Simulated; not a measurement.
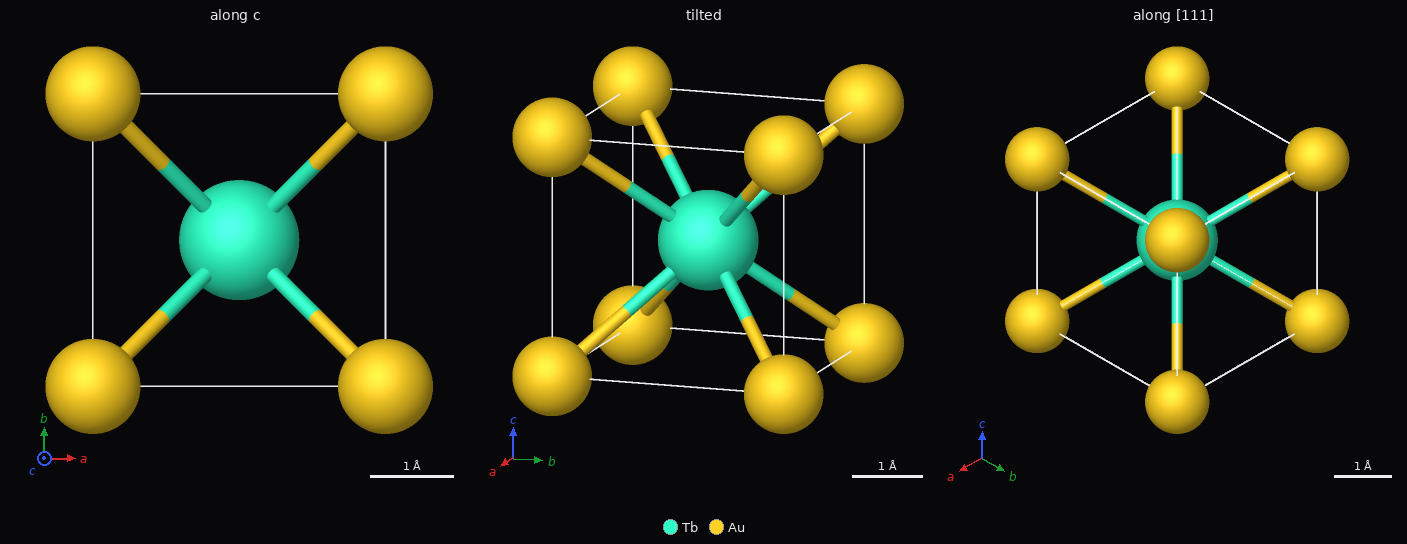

We look at a ball-and-stick model of the crystal along the c axis, slightly off an axis and along [111]. Thin lines show the conventional unit cell, with boundary atoms drawn in all their periodic places.

The lattice constants are a = 3.528 Å, b = 3.528 Å, c = 3.528 Å, α = 90.00°, β = 90.00°, γ = 90.00°.

Question: What ratio of elements does the structure have?

Answer: TbAu. The cell holds 1 Tb, 1 Au, counting shared atoms by their share.

Question: Space group?

Answer: Pm-3m (No. 221), with Tb on 1b and Au on 1a.

Question: To which structure type does it belong?

Answer: Caesium chloride (CsCl, B2) type.

Question: What are the neighbours of Tb?

Answer: Each Tb has eight Au in a cubic arrangement at about 3.1 Å.

Question: Does the bonding give isolated units, chains, sheets or a framework?

Answer: The bonds build a three-dimensional framework.

Origin of the cell: a structure listed in the Materials Project. The cell was then strained or its atoms displaced on purpose. It went into a calculation with the program.

At this level of theory the cell isn't at rest (compressed, at 6 GPa), so its distances can differ from those at equilibrium, the more so the softer the solid.

Cost: the run behind this (2 atoms in its input) needed 6.7 min on one thread of Intel Xeon 6975P-C (Granite Rapids). Launch command: `dft run input.yaml --threads 1 --pin off --max-ram 3072MiB --backend cpu --events-out ev --progress --plain --runs-dir out`. The host was shared, so the time is rough. The program was a development build.
